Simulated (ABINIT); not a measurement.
MoTe2: optical-spectrum calculation (part 2 of 2)

The same run, continued: MoTe2 (3 atoms in the cell); Kohn-Sham DFT of a periodic cell, LDA, PseudoDojo NC SR LDA v0.4.1 standard, no spin polarisation (ABINIT 10.8.3); cutoff 952.4 eV, 10×10×2 k-mesh, fixed occupations. The structure derives from a Materials Project entry.

Geometry of the input (Å; fractional positions):
```
3.5602  0.0000  0.0000
-1.7801  3.0833  0.0000
0.0000  0.0000  17.5241
Te 0.3333  0.6667  0.1021
Te 0.3333  0.6667  0.8979
Mo 0.0000  0.0000  0.0000
```

**Log, continued**
```
     iter   Etot(hartree)      deltaE(h)  residm     vres2
 ETOT  1  -275.73165843695    -2.757E+02 1.097E+00 6.908E+04
 ETOT  2  -274.40207195613     1.330E+00 6.983E-02 1.436E+05
 ETOT  3  -279.51204721294    -5.110E+00 3.908E-02 3.485E+03
 ETOT  4  -279.60016240089    -8.812E-02 1.046E-02 5.161E+03
 ETOT  5  -279.59409424180     6.068E-03 2.771E-03 4.440E+03
 ETOT  6  -279.62794134057    -3.385E-02 4.139E-04 2.183E+03
 ETOT  7  -279.64965691635    -2.172E-02 2.478E-04 9.431E+02
 ETOT  8  -279.65065572088    -9.988E-04 8.201E-05 7.467E+02
 ETOT  9  -279.65281521245    -2.159E-03 4.013E-05 5.133E+02
 ETOT 10  -279.65600944193    -3.194E-03 2.336E-05 2.324E+00
 ETOT 11  -279.65603744656    -2.800E-05 1.096E-05 1.254E+00
 ETOT 12  -279.65606855574    -3.111E-05 3.832E-06 4.049E-01
 ETOT 13  -279.65605551868     1.304E-05 3.029E-06 7.569E-01
 ETOT 14  -279.65609256002    -3.704E-05 8.804E-07 1.916E-02
 ETOT 15  -279.65609505577    -2.496E-06 3.233E-07 1.219E-02
 ETOT 16  -279.65609574055    -6.848E-07 2.188E-07 4.086E-03
 ETOT 17  -279.65609596381    -2.233E-07 7.921E-08 2.780E-04
 ETOT 18  -279.65609598670    -2.289E-08 4.033E-08 1.695E-05
 ETOT 19  -279.65609599521    -8.503E-09 1.548E-08 2.984E-06
 ETOT 20  -279.65609599869    -3.481E-09 8.454E-09 1.250E-07
 ETOT 21  -279.65609600018    -1.492E-09 3.213E-09 5.868E-08
 ETOT 22  -279.65609600083    -6.527E-10 1.756E-09 7.782E-08
 ETOT 23  -279.65609600111    -2.806E-10 6.596E-10 2.403E-09
 ETOT 24  -279.65609600122    -1.100E-10 3.627E-10 1.147E-08
 ETOT 25  -279.65609600134    -1.214E-10 1.351E-10 9.942E-11
 ETOT 26  -279.65609600130     4.309E-11 7.472E-11 2.894E-09
 ETOT 27  -279.65609600132    -2.092E-11 2.758E-11 1.371E-11
 ETOT 28  -279.65609600128     4.576E-11 1.542E-11 8.220E-10
 ETOT 29  -279.65609600132    -3.854E-11 5.632E-12 3.691E-11
 ETOT 30  -279.65609600130     1.461E-11 3.186E-12 1.920E-10
 ETOT 31  -279.65609600136    -6.258E-11 1.149E-12 1.456E-11
 ETOT 32  -279.65609600134     2.103E-11 6.600E-13 5.461E-11
 ETOT 33  -279.65609600133     1.035E-11 2.354E-13 1.237E-11
 ETOT 34  -279.65609600139    -5.639E-11 1.363E-13 2.342E-11
 ETOT 35  -279.65609600139     2.615E-12 4.820E-14 9.397E-12
 ETOT 36  -279.65609600138     1.933E-12 2.814E-14 3.314E-12
 ETOT 37  -279.65609600128     1.068E-10 9.750E-15 7.957E-13

 At SCF step   37       vres2   =  7.96E-13 < tolvrs=  1.00E-12 =>converged.

 Cartesian components of stress tensor (hartree/bohr^3)
  sigma(1 1)=  6.97510085E-05  sigma(3 2)=  0.00000000E+00
  sigma(2 2)=  6.97510085E-05  sigma(3 1)=  0.00000000E+00
  sigma(3 3)=  4.22009497E-05  sigma(2 1)=  0.00000000E+00

--- !ResultsGS
iteration_state: {dtset: 1, }
comment   : Summary of ground state results
lattice_vectors:
- [  6.7278650,   0.0000000,   0.0000000, ]
- [ -3.3639325,   5.8265020,   0.0000000, ]
- [  0.0000000,   0.0000000,  33.1156699, ]
lattice_lengths: [   6.72786,    6.72786,   33.11567, ]
lattice_angles: [ 90.000,  90.000, 120.000, ] # degrees, (23, 13, 12)
lattice_volume:   1.2981316E+03
convergence: {deltae:  1.068E-10, res2:  7.957E-13, residm:  9.750E-15, diffor: null, }
etotal    :  -2.79656096E+02
entropy   :   0.00000000E+00
fermie    :  -1.14821339E-02
cartesian_stress_tensor: # hartree/bohr^3
- [  6.97510085E-05,   0.00000000E+00,   0.00000000E+00, ]
- [  0.00000000E+00,   6.97510085E-05,   0.00000000E+00, ]
- [  0.00000000E+00,   0.00000000E+00,   4.22009497E-05, ]
pressure_GPa:  -1.7820E+00
xred      :
- [  3.3333E-01,   6.6667E-01,   1.0214E-01, Te]
- [  3.3333E-01,   6.6667E-01,   8.9786E-01, Te]
- [  0.0000E+00,   0.0000E+00,   0.0000E+00, Mo]
cartesian_forces: # hartree/bohr
- [  2.66815227E-29,   1.54045843E-29,  -7.08893909E-03, ]
- [  2.66815227E-29,   1.54045843E-29,   7.08893909E-03, ]
- [ -5.33630454E-29,  -3.08091686E-29,  -0.00000000E+00, ]
force_length_stats: {min:   6.16183372E-29, max:   7.08893909E-03, mean:   4.72595939E-03, }
...

 Integrated electronic density in atomic spheres:
 ------------------------------------------------
 Atom  Sphere_radius  Integrated_density
    1        2.00000         11.98522317
    2        2.00000         11.98522317
    3        2.00000         10.53178753
================================================================================

 ----iterations are completed or convergence reached----

 Mean square residual over all n,k,spin=   31.381E-18; max=  97.502E-16
 reduced coordinates (array xred) for    3 atoms
       0.333333333333      0.666666666667      0.102144550000
       0.333333333333      0.666666666667      0.897855450000
       0.000000000000      0.000000000000      0.000000000000
 rms dE/dt=  1.1066E-01; max dE/dt=  2.3475E-01; dE/dt below (all hartree)
    1       0.000000000000      0.000000000000      0.234754966664
    2       0.000000000000      0.000000000000     -0.234754966664
    3       0.000000000000      0.000000000000      0.000000000000

 cartesian coordinates (angstrom) at end:
    1      0.00000000000000     2.05550137215468     1.78998699898318
    2      0.00000000000000     2.05550137215468    15.73407080912485
    3      0.00000000000000     0.00000000000000     0.00000000000000

 cartesian forces (hartree/bohr) at end:
    1      0.00000000000000     0.00000000000000    -0.00708893909053
    2      0.00000000000000     0.00000000000000     0.00708893909053
    3     -0.00000000000000    -0.00000000000000    -0.00000000000000
 frms,max,avg= 3.3417579E-03 7.0889391E-03   0.000E+00  0.000E+00  0.000E+00 h/b

 cartesian forces (eV/Angstrom) at end:
    1      0.00000000000000     0.00000000000000    -0.36452790449586
    2      0.00000000000000     0.00000000000000     0.36452790449586
    3     -0.00000000000000    -0.00000000000000    -0.00000000000000
 frms,max,avg= 1.7184010E-01 3.6452790E-01   0.000E+00  0.000E+00  0.000E+00 e/A
 length scales=  1.000000000000  1.000000000000  1.000000000000 bohr
              =  0.529177210544  0.529177210544  0.529177210544 angstroms
 Fermi (or HOMO) energy (hartree) =  -0.01148   Average Vxc (hartree)=  -0.18696
 Eigenvalues (hartree) for nkpt=  14  k points:
 kpt#   1, nband= 23, wtk=  0.01000, kpt=  0.0000  0.0000  0.2500 (reduced coord)
  -2.23333   -1.34516   -1.34516   -1.34469   -1.34469   -1.34295   -1.34295   -1.34255
  -1.34255   -1.34224   -1.34188   -1.28509   -1.28025   -1.28025   -0.47154   -0.43576
  -0.18835   -0.07063   -0.07063   -0.06808   -0.04143   -0.04143   -0.02210
 prteigrs : prtvol=0 or 1, do not print more k-points.

--- !EnergyTerms
iteration_state     : {dtset: 1, }
comment             : Components of total free energy in Hartree
kinetic             :  1.35933422830428E+02
hartree             :  4.93299817959593E+02
xc                  : -5.88030497133723E+01
Ewald energy        :  2.70594040469619E+02
psp_core            :  3.12482677327727E+00
local_psp           : -1.07458938486611E+03
non_local_psp       : -4.92157694547083E+01
total_energy        : -2.79656096001277E+02
total_energy_eV     : -7.60983004433390E+03
band_energy         : -4.20245757507766E+01
...

 Cartesian components of stress tensor (hartree/bohr^3)
  sigma(1 1)=  6.97510085E-05  sigma(3 2)=  0.00000000E+00
  sigma(2 2)=  6.97510085E-05  sigma(3 1)=  0.00000000E+00
  sigma(3 3)=  4.22009497E-05  sigma(2 1)=  0.00000000E+00

-Cartesian components of stress tensor (GPa)         [Pressure= -1.7820E+00 GPa]
- sigma(1 1)=  2.05214552E+00  sigma(3 2)=  0.00000000E+00
- sigma(2 2)=  2.05214552E+00  sigma(3 1)=  0.00000000E+00
- sigma(3 3)=  1.24159481E+00  sigma(2 1)=  0.00000000E+00

================================================================================
== DATASET  2 ==================================================================

--- !DatasetInfo
iteration_state: {dtset: 2, }
dimensions: {natom: 3, nkpt: 14, mband: 33, nsppol: 1, nspinor: 1, nspden: 1, mpw: 12897, }
cutoff_energies: {ecut:  35.0, pawecutdg:  -1.0, }
electrons: {nelect:   4.60000000E+01, charge:   0.00000000E+00, occopt:   1.00000000E+00, tsmear:   1.00000000E-02, }
meta: {optdriver: 0, ionmov: 0, optcell: 0, iscf: -2, paral_kgb: 0, }
...

 mkfilename : getden/=0, take file _DEN from output of DATASET   1.

 Exchange-correlation functional for the present dataset will be:
  LDA: Perdew-Wang 92 LSD fit to Ceperley-Alder data - ixc=7
  J.P.Perdew and Y.Wang, PRB 45, 13244 (1992)

 Real(R)+Recip(G) space primitive vectors, cartesian coordinates (Bohr,Bohr^-1):
 R(1)=  6.7278650  0.0000000  0.0000000  G(1)=  0.1486356  0.0858148  0.0000000
 R(2)= -3.3639325  5.8265020  0.0000000  G(2)=  0.0000000  0.1716296  0.0000000
 R(3)=  0.0000000  0.0000000 33.1156699  G(3)=  0.0000000  0.0000000  0.0301972
 Unit cell volume ucvol=  1.2981316E+03 bohr^3
 Angles (23,13,12)=  9.00000000E+01  9.00000000E+01  1.20000000E+02 degrees

 getcut: wavevector=  0.0000  0.0000  0.0000  ngfft=  36  36 180
         ecut(hartree)=     35.000   => boxcut(ratio)=   2.00921
--------------------------------------------------------------------------------

================================================================================
 Non-SCF case, kpt    1 (  0.00000  0.00000  0.25000), residuals and eigenvalues=
  8.35E-13  9.33E-13  5.34E-13  4.85E-13  7.38E-13  4.92E-13  9.25E-13  7.23E-13
  2.15E-13  2.82E-13  4.18E-13  1.76E-13  5.75E-13  1.86E-13  4.54E-13  3.13E-13
  5.01E-13  9.25E-13  6.44E-13  3.22E-13  6.01E-13  5.70E-13  3.83E-13  7.47E-13
  3.45E-13  1.72E-13  7.22E-13  6.85E-13  2.19E-13  9.76E-13  9.89E-13  4.07E-11
  2.96E-07
 -2.2333E+00 -1.3452E+00 -1.3452E+00 -1.3447E+00 -1.3447E+00 -1.3429E+00
 -1.3429E+00 -1.3425E+00 -1.3425E+00 -1.3422E+00 -1.3419E+00 -1.2851E+00
 -1.2803E+00 -1.2803E+00 -4.7154E-01 -4.3576E-01 -1.8835E-01 -7.0628E-02
 -7.0628E-02 -6.8082E-02 -4.1433E-02 -4.1433E-02 -2.2097E-02  1.0325E-01
  1.0325E-01  1.1351E-01  1.1351E-01  1.5271E-01  1.6728E-01  2.0542E-01
  2.2343E-01  2.6600E-01  2.8743E-01
 prteigrs : prtvol=0 or 1, do not print more k-points.

--- !ResultsGS
iteration_state: {dtset: 2, }
comment   : Summary of ground state results
lattice_vectors:
- [  6.7278650,   0.0000000,   0.0000000, ]
- [ -3.3639325,   5.8265020,   0.0000000, ]
- [  0.0000000,   0.0000000,  33.1156699, ]
lattice_lengths: [   6.72786,    6.72786,   33.11567, ]
lattice_angles: [ 90.000,  90.000, 120.000, ] # degrees, (23, 13, 12)
lattice_volume:   1.2981316E+03
convergence: {deltae:  0.000E+00, res2:  0.000E+00, residm:  9.983E-13, diffor:  0.000E+00, }
etotal    :  -2.79656096E+02
entropy   :   0.00000000E+00
fermie    :  -1.14821339E-02
cartesian_stress_tensor: null
pressure_GPa: null
xred      :
- [  3.3333E-01,   6.6667E-01,   1.0214E-01, Te]
- [  3.3333E-01,   6.6667E-01,   8.9786E-01, Te]
- [  0.0000E+00,   0.0000E+00,   0.0000E+00, Mo]
cartesian_forces: null
force_length_stats: {min: null, max: null, mean: null, }
...

 Integrated electronic density in atomic spheres:
 ------------------------------------------------
 Atom  Sphere_radius  Integrated_density
    1        2.00000         11.98522317
    2        2.00000         11.98522317
    3        2.00000         10.53178753
================================================================================

 ----iterations are completed or convergence reached----

 Mean square residual over all n,k,spin=   54.847E-14; max=  99.834E-14
 reduced coordinates (array xred) for    3 atoms
       0.333333333333      0.666666666667      0.102144550000
       0.333333333333      0.666666666667      0.897855450000
       0.000000000000      0.000000000000      0.000000000000

 cartesian coordinates (angstrom) at end:
    1      0.00000000000000     2.05550137215468     1.78998699898318
    2      0.00000000000000     2.05550137215468    15.73407080912485
    3      0.00000000000000     0.00000000000000     0.00000000000000
 length scales=  1.000000000000  1.000000000000  1.000000000000 bohr
              =  0.529177210544  0.529177210544  0.529177210544 angstroms
 Eigenvalues (hartree) for nkpt=  14  k points:
 kpt#   1, nband= 33, wtk=  0.01000, kpt=  0.0000  0.0000  0.2500 (reduced coord)
  -2.23333   -1.34516   -1.34516   -1.34469   -1.34469   -1.34295   -1.34295   -1.34255
  -1.34255   -1.34224   -1.34188   -1.28509   -1.28025   -1.28025   -0.47154   -0.43576
  -0.18835   -0.07063   -0.07063   -0.06808   -0.04143   -0.04143   -0.02210    0.10325
   0.10325    0.11351    0.11351    0.15271    0.16728    0.20542    0.22343    0.26600
   0.28743
 prteigrs : prtvol=0 or 1, do not print more k-points.

================================================================================
== DATASET  3 ==================================================================

--- !DatasetInfo
iteration_state: {dtset: 3, }
dimensions: {natom: 3, nkpt: 14, mband: 29, nsppol: 1, nspinor: 1, nspden: 1, mpw: 12897, }
cutoff_energies: {ecut:  35.0, pawecutdg:  -1.0, }
electrons: {nelect:   4.60000000E+01, charge:   0.00000000E+00, occopt:   1.00000000E+00, tsmear:   1.00000000E-02, }
meta: {optdriver: 8, wfk_task: 7, }
...

 mkfilename : getwfk/=0, take file _WFK from output of DATASET   2.

 Exchange-correlation functional for the present dataset will be:
  LDA: Perdew-Wang 92 LSD fit to Ceperley-Alder data - ixc=7
  J.P.Perdew and Y.Wang, PRB 45, 13244 (1992)

--------------------------------------------------------------------------------

 Computation of velocity matrix elements (DDK)

 Parameters extracted from the Abinit header:
    ecut:     35.0
    nkpt:    200
    mband:   33
    nsppol:  1
    nspinor: 1
    useylm:  0
    inclvkb: 2
    bmin: 1, bmax: 33
    Computing diagonal and off-diagonal matrix elements
    Between band index bmin: 1, bmax: 33

== END DATASET(S) ==============================================================
================================================================================

 -outvars: echo values of variables after computation  --------
            acell      1.0000000000E+00  1.0000000000E+00  1.0000000000E+00 Bohr
           etotal1    -2.7965609600E+02
           etotal3     0.0000000000E+00
            fcart1     2.6681522690E-29  1.5404584308E-29 -7.0889390905E-03
                       2.6681522690E-29  1.5404584308E-29  7.0889390905E-03
                      -5.3363045380E-29 -3.0809168615E-29 -0.0000000000E+00
            fcart3     0.0000000000E+00  0.0000000000E+00  0.0000000000E+00
                       0.0000000000E+00  0.0000000000E+00  0.0000000000E+00
                       0.0000000000E+00  0.0000000000E+00  0.0000000000E+00
            rprim      6.7278649584E+00  0.0000000000E+00  0.0000000000E+00
                      -3.3639324792E+00  5.8265019672E+00  0.0000000000E+00
                       0.0000000000E+00  0.0000000000E+00  3.3115669872E+01
           strten1     6.9751008507E-05  6.9751008512E-05  4.2200949708E-05
                       0.0000000000E+00  0.0000000000E+00  0.0000000000E+00
           strten3     0.0000000000E+00  0.0000000000E+00  0.0000000000E+00
                       0.0000000000E+00  0.0000000000E+00  0.0000000000E+00
           xangst      5.3421118249E-17  2.0555013722E+00  1.7899869990E+00
                       5.3421118249E-17  2.0555013722E+00  1.5734070809E+01
                       0.0000000000E+00  0.0000000000E+00  0.0000000000E+00
             xred      3.3333333333E-01  6.6666666667E-01  1.0214455000E-01
                       3.3333333333E-01  6.6666666667E-01  8.9785545000E-01
                       0.0000000000E+00  0.0000000000E+00  0.0000000000E+00
 Calculation completed.
```

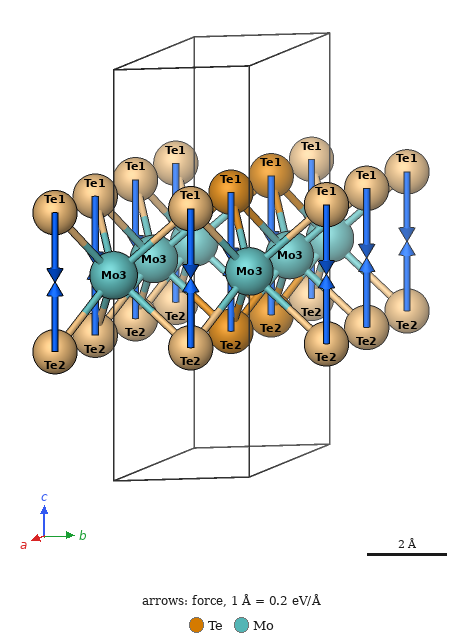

Forces on the atoms as blue arrows (ball-and-stick view of the 2 × 1 repeat of the cell, with the vacuum cut short, seen slightly off an axis; neighbours outside the cell are drawn fainter; atoms are numbered from 1 in the order of the input). The largest act on Te1, Te2 (0.36 eV/Å). The geometry is not a stationary point of this energy.

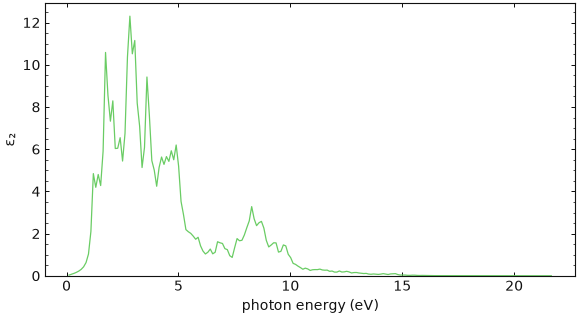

Imaginary part of the dielectric function (first component that the program prints). The highest peak, 12.3, lies at 2.83 eV.
